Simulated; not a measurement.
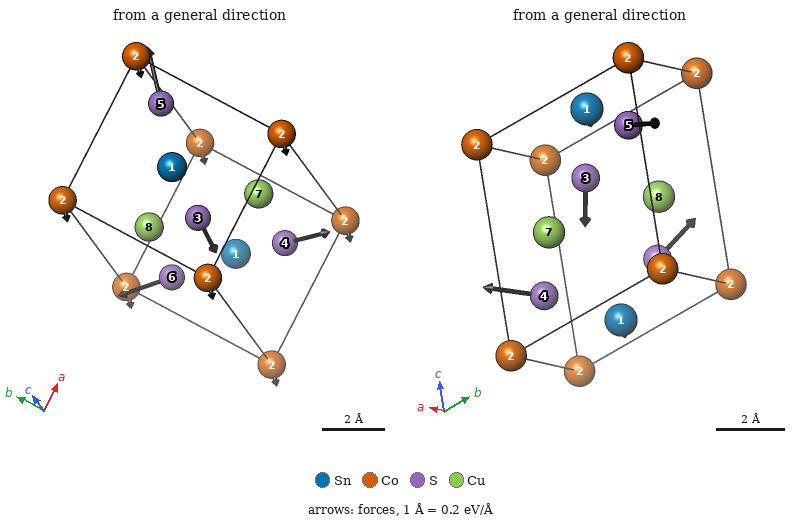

Crystal structure, spheres-only style, seen from two general directions. One simulation cell is framed, with atoms on its boundary repeated. The arrows are the computed forces on the atoms.

System: CoCu₂SnS₄. Calculation details: unnamed code, DFT, PAW plane waves, LDA+U; a 420 eV plane-wave basis, k-grid 5×5×5, Fermi-Dirac smearing of 0.1 eV, U_eff = 5.39 eV on Co d, U_eff = 6.32 eV on Cu d, around-mean-field double counting, collinear spins.

**Is the structure at a minimum of the energy?**

No. The atoms still feel forces of up to about 0.32 eV/Å, far above a usual threshold of 0.01 to 0.03 eV/Å.

Note that this is a structure as deposited in the Crystallography Open Database, scaled to 100.2 % of the listed volume, and that it hasn't been relaxed. The program was used for an electronic-structure calculation on it.

Cost: the run behind this (8 atoms in its input) took 9.6 min on one thread (processor not recorded). The program was a development build.
